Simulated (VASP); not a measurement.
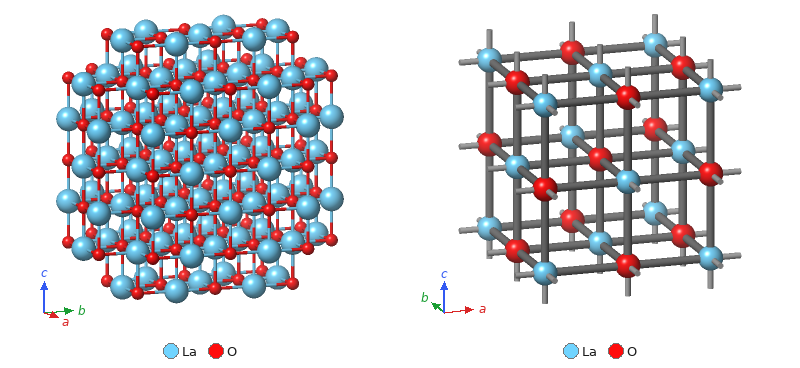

Left: the structure. Right: its underlying net. Nodes are coloured by element. Short stubs are edges that leave the cut-out.

System LaO (space group Fm-3m, No. 225); source of the atomic positions: a cell listed in the Materials Project, as set up for an electronic-structure calculation.

Bonds are taken as La–O below 2.9 Å. Simplification: prune 0- and 1-connected atoms, fold 2-connected ones into links.

The result is a uninodal 6-connected, three-periodic net: La and O are 6-connected nodes. It is the pcu net, known from NaCl, ReO3 and the B-X framework of perovskite. It is a single net, without interpenetration.

```csv
node,links,point symbol,coordination sequence
La and O,6,4^12.6^3,6 18 38 66 102 146 198 258 326 402
```

Timing: the PBE single point behind this (2 atoms in its input) needed 53 s (wall time) on one MPI rank of Intel Xeon Platinum 8375C (Ice Lake). The command was `mpirun -np 1 vasp_std > vasp.out`. The host was shared with other jobs, which can slow a run.
